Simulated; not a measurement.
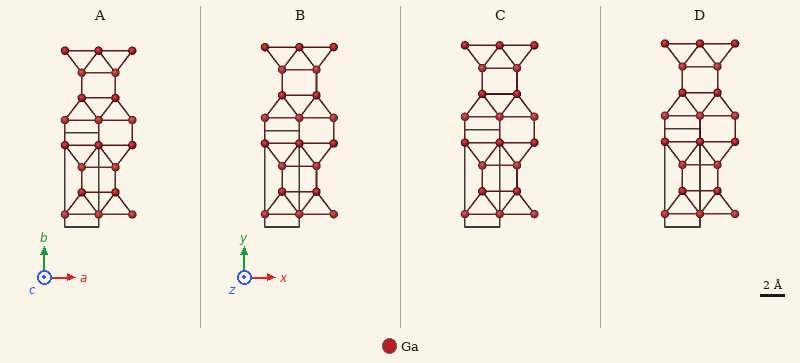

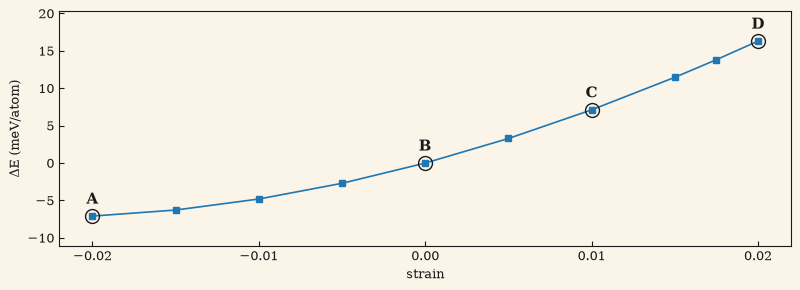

Energy scan for solid Ga (Cmcm), in which the cell is strained equally along x and y, with the atoms kept at their fractional coordinates. x, y and z are the Cartesian axes of the input. The lettered frames are marked on the plot. A ball-and-stick model of the conventional cell (2 times the calculation's cell), repeated 1 × 1 × 1 with one cell outlined, repeated 2 × 2 × 2 with one cell outlined, seen along the c axis. Lengths and directions refer to the drawn axes.

Level of theory: DFT r2SCAN, scalar-relativistic, plane waves, PAW. (plane-wave cutoff 500 eV; k-point mesh 18 × 18 × 16; occupations gaussian; smearing width 0.15 eV; no spin polarisation). Energies (free energies at the smearing named) are counted from the cell as listed in its source, which wasn't relaxed.

> What does the scan show?

The lowest computed point lies at the strain −0.02 (−7.1 meV/atom). The energy is still falling at the end of the range, so the minimum along this coordinate lies there or beyond. At the ends of the scan the energy is −7.1 meV/atom (−0.02) and 16.3 meV/atom (0.02). The unrelaxed reference is under a pressure of −1.5 GPa, which tilts the curve. The distortion keeps the space group Cmcm. At the strain −0.02 the cell of the drawing goes a 2.900 → 2.842 Å, b 8.130 → 7.967 Å.

The computed points:

| strain | ΔE (meV/atom) |
| --- | --- |
| −0.0200 | −7.1 |
| −0.0150 | −6.3 |
| −0.0100 | −4.8 |
| −0.0050 | −2.7 |
| 0.0000 | 0.0 |
| 0.0050 | 3.3 |
| 0.0100 | 7.1 |
| 0.0150 | 11.5 |
| 0.0175 | 13.8 |
| 0.0200 | 16.3 |

Time and hardware: 9 of the runs behind this (r2SCAN single point; inputs of 2 atoms) took 62 to 81 s of wall time each (median 73 s), on one thread of Arm Neoverse V1. Launch command: `dft run input.yaml --threads 1 --pin off --max-ram 2560MiB --backend cpu --events-out ev --progress --plain --runs-dir out`. The hosts were shared with other jobs. The program was a development build.
